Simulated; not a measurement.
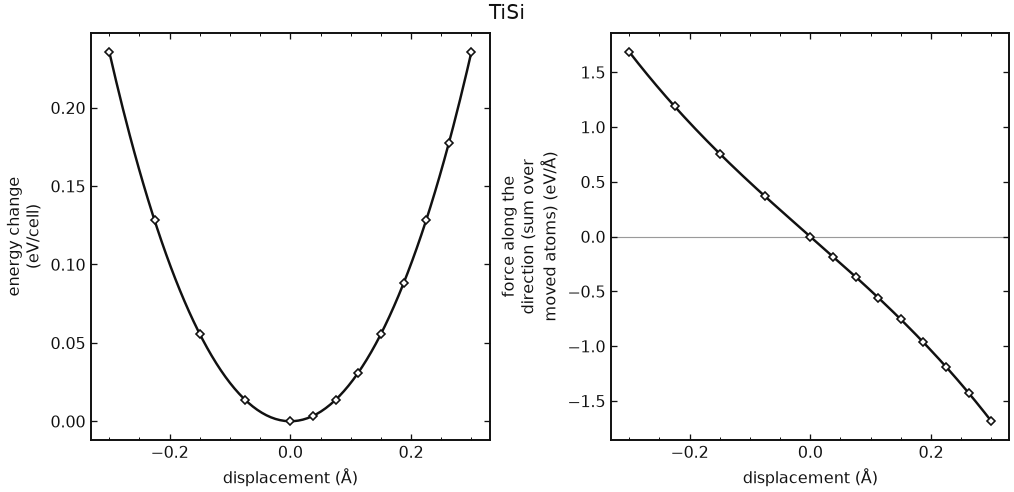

Computed with an electronic-structure code: all atoms of one element of a crystal moved along a line, all else fixed, by plane-wave density functional theory with PAW datasets, free energies less that of the undisturbed cell; scalar-relativistic. Level: PBEsol, no spin polarisation.

wave cutoff 420 eV; k mesh 18×18×12; occupations Gaussian; smearing width 0.15 eV; k shift (0, 0, 0) (mesh steps); start as given; moved element Si; direction (0.5774, 0.5774, 0.5774) (Cartesian unit vector).

Starting cell:
```xyz
2
Lattice="1.8162 -2.1176 0.0000 1.8162 2.1176 0.0000 0.0000 0.0000 3.8039" Properties=species:S:1:pos:R:3 pbc="T T T"
Ti    1.8162    0.0000    0.0000
Si    0.0000    0.0000    1.9020
```

**Figure.** Energy change and force along the direction (sum over moved atoms) against displacement for TiSi, space group Cmmm (No. 65).

The points at displacement −0.225, −0.075, 0.15 and 0.3 follow from computed ones by symmetry.

The energy rises on both sides of the starting structure, which is therefore the lowest of these points. The energy change is 0.2356 eV/cell at displacement −0.3000 Å and 0.2356 eV/cell at 0.3000 Å; the lowest computed point is at displacement 0.0000 Å (0.0000 eV/cell), and no other minimum shows. The force along the direction (sum over moved atoms) falls from 1.69 eV/Å at displacement −0.3000 Å to −1.69 eV/Å at 0.3000 Å, and changes sign near 0.000 Å. The harmonic force constant k (E = k x²/2 near the start) is 4.84 eV/Å².

Limits of the calculation: reference crystal is not relaxed.

Time and hardware: 9 of the runs behind this (PBEsol single point; inputs of 2 atoms) needed 7.9 to 29 s of wall time each (median 29 s), on one thread of Intel Xeon 6975P-C (Granite Rapids). Launch command: `dft run input.yaml --threads 1 --pin off --max-ram 2560MiB --backend cpu --events-out ev --progress --plain --runs-dir out`. The hosts were shared with other jobs. The program was a development build.
